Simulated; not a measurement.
## A series of single points on Ta

System: Ta (I4/mmm, 1 atom in the cell).
Method: DFT r2SCAN, scalar-relativistic, plane waves, PAW, no spin polarisation.

The 5 runs differ only in the geometry, by a strain of the cell at fixed fractional positions. Against run 3, the strain is εxx = η and εyy = η. The structure derives from an entry of the Crystallography Open Database.

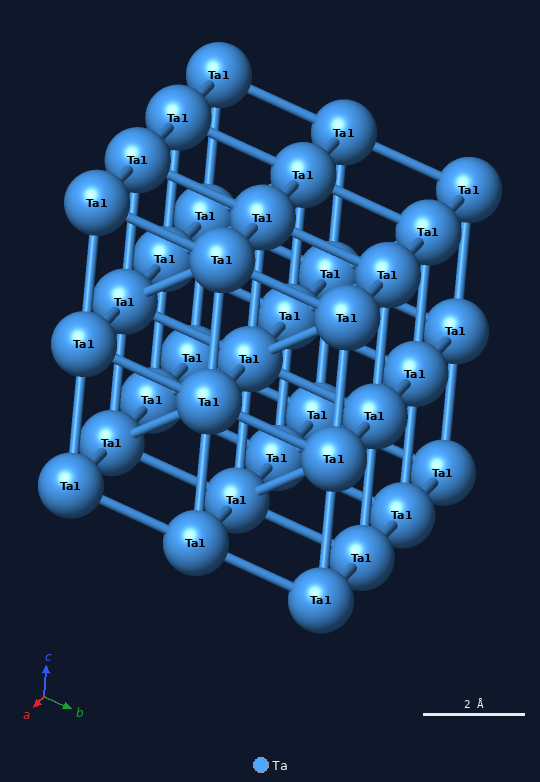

Figure 1. The structure of run 3 (ball-and-stick view of the cell of the calculation, repeated 3 × 2 × 2, seen slightly off an axis; atoms are numbered from 1 in the order of the input).

**Input of run 3**
```yaml
crystal:
  lattice:
    - [-1.65128, 1.65128, 1.609998]
    - [1.65128, -1.65128, 1.609998]
    - [1.65128, 1.65128, -1.609998]
  atoms:
    - { symbol: Ta, position: [0.0, 0.0, 0.0] }
basis:
  ecutwfc: 500
kpoints:
  mp_grid: { grid: [20, 20, 20] }
hamiltonian:
  xc: r2scan
scf:
  occupations: { method: gaussian, width: 0.15 }
output:
  forces: true
  stress: true
  eigenvalues: true
```

Command:
```bash
dft run input.yaml --threads 1 --pin off --max-ram 2560MiB --backend cpu --events-out ev --progress --plain --runs-dir out
```

Run 4 differs from it as follows:
```diff
-    - [-1.65128, 1.65128, 1.609998]
-    - [1.65128, -1.65128, 1.609998]
-    - [1.65128, 1.65128, -1.609998]
+    - [-1.692562, 1.692562, 1.609998]
+    - [1.692562, -1.692562, 1.609998]
+    - [1.692562, 1.692562, -1.609998]
```

**Results, with one run withheld**

| run | strain parameter η (%) | free energy per atom, from the lowest run given (meV) | pressure (GPa) |
| --- | --- | --- | --- |
| 1 | −5.0000 | 201.21 | 33.64 |
| 2 | −2.5000 | 61.52 | 18.45 |
| 3 | 0.0000 | 0.00 | 6.01 |
| 4 | 2.5000 | ? | ? |
| 5 | 5.0000 | 58.53 | −11.94 |

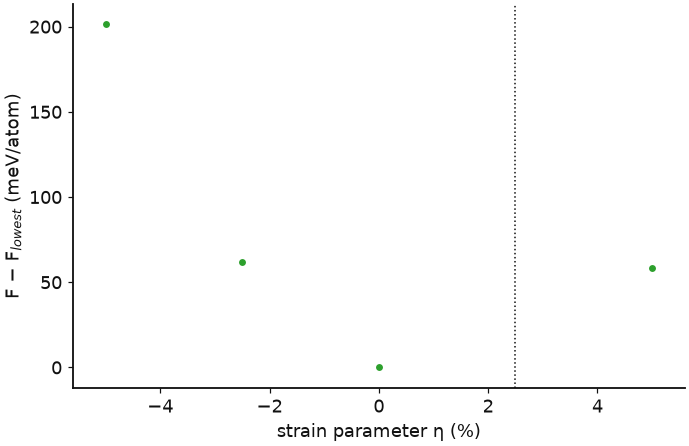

Figure 2. Free energy per atom of the runs given; the dotted line marks run 4.

Estimate the energy of run 4 from the others.

A quadratic polynomial in the coordinate, fitted to the 4 runs given, misses them by at most 3.85 meV per atom. With x = η + 0.6250, it reads F = 7.9764 − 20.689 x + 5.2911 x² (meV per atom). At run 4 it gives −5.01 meV per atom, and the run itself gives 3.12. The fit has its minimum at η = 1.3301 %. So low a polynomial doesn't follow these energies more closely.

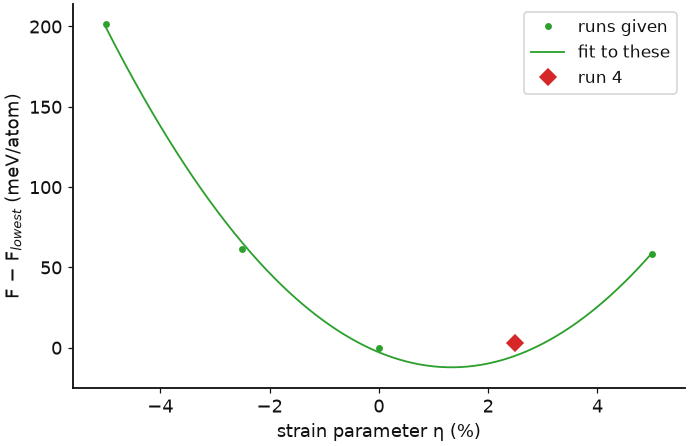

Figure 3. The fit and the withheld run.

**Output, shortened to warnings, some set-up lines, iterations and results (run 4)**
```
Basis set: ecut = 500 eV, 457 PW (Γ), exchange–correlation on 96×96×96 points (64 copies of the dense FFT grid, shifted against one another)
Symmetry: 16 space group operations
k-points: 641 of 8000
Initial density: superposition of atomic densities (neutral atoms: chi_scale 0, normalization atom), corrected by the library's trained network
[...]
SCF iter   1: F=—  HF=-9944.294431 eV  |F-HF|=—  |Δ(HF+E_count)|=         —  Δρ=6.04e-3  dr2=1.67e-3  dr2_τ=1.44e-2  ethr=1.77e-3  ⟨swp⟩=5.1  Hψ=41027  notcnv=0
SCF iter   2: F=—  HF=-9944.310209 eV  |F-HF|=—  |Δ(HF+E_count)|=   1.58e-2  Δρ=3.55e-3  dr2=6.95e-4  dr2_τ=2.38e-4  ethr=1.28e-5  ⟨swp⟩=2.1  Hψ=15723  notcnv=0  defer=1
SCF iter   3: F=—  HF=-9944.311006 eV  |F-HF|=—  |Δ(HF+E_count)|=   7.97e-4  Δρ=4.16e-4  dr2=2.72e-5  dr2_τ=1.48e-5  ethr=5.35e-6  ⟨swp⟩=2.0  Hψ=10189  notcnv=0  defer=1
SCF iter   4: F=—  HF=-9944.311008 eV  |F-HF|=—  |Δ(HF+E_count)|=   2.17e-6  Δρ=1.70e-4  dr2=2.26e-6  dr2_τ=1.26e-6  ethr=2.09e-7  ⟨swp⟩=2.6  Hψ=10350  notcnv=0  defer=1
SCF iter   5: F=—  HF=-9944.311009 eV  |F-HF|=—  |Δ(HF+E_count)|=   9.49e-7  Δρ=9.46e-5  dr2=6.73e-7  dr2_τ=2.74e-7  ethr=1.74e-8  ⟨swp⟩=1.0  Hψ=6906  notcnv=0  defer=1
SCF iter   6: F=-9944.311009 eV  HF=-9944.311009 eV  |F-HF|=7.56e-9  |Δ(HF+E_count)|=   2.66e-7  Δρ=1.62e-5  dr2=2.16e-8  dr2_τ=1.31e-8  ethr=7.69e-10  ⟨swp⟩=3.8  Hψ=28366  …
SCF 1 converged in 6 iterations: F = -9944.311009 eV  dr2 = 2.16e-8
SCF converged after 6 iterations
Free energy (F): -9944.311009 eV
Harris-Foulkes:  -9944.311009 eV  (|F-HF|=7.56e-9)
Internal energy: -9944.296559 eV  (E = F + TS)
E sigma→0 (E₀):  -9944.303784 eV
Entropy (-TS):   -0.014450 eV (-14.450 meV/atom)
Fermi energy:    17.992197 eV
--- Per-component energies (eV) ---
  E_band       = -123.270948
  E_kinetic    = 366.108137
  E_local      = -561.401074  (includes V_loc(G=0)·N_el)
  E_nonlocal   = 14.721966
  E_hartree    = 194.010899
  E_xc         = -204.110362
  E_vxc        = -221.617282  (∫ρ·V_xc dr)
  E_paw        = -8422.849647  (= ΣΔE_a)
  E_vpaw       = -120.289745  (= ΣTr[D̂ρ^β])
  E_aug_tail   = 0.000079  (compensation charges beyond the density's cutoff)
  E_vtau       = 11.185366  (kinetic-family band-sum trace: ∫τ·v_τ [+ j·A + Jᵃ·Aᵃ] dr)
  E_ewald      = -1330.020277
  E_core_change = -0.756280  (= ΣΔE_core)
  E_smearing   = -0.014450  (= −TS)
  E_closure    = 0.000000  (closes the sum)
  Σ components = -9944.311009   (vs F -9944.311009, Δ=0.00e0)
--- Forces (eV/Å), atoms counted from 1 ---
  atom   1  Ta     0.00000000     0.00000000    -0.00000000
  max |Σ_I F_I| component: 9.86e-32 eV/Å
--- Stress (GPa, compression-positive) ---
       -5.505532       0.000000       0.000000
        0.000000      -5.505532       0.000000
        0.000000      -0.000000      -0.764916
  P = ⅓ Tr σ = -3.9253 GPa (-39.253 kbar)
```

Notes: Spin–orbit coupling is left out, which matters for Ta.

Timing: 5 timed runs behind this (r2SCAN single point) took 6.5 to 17 s of wall time each (median 16 s), on one thread of Arm Neoverse V1. The hosts were shared with other jobs. The program was a development build.
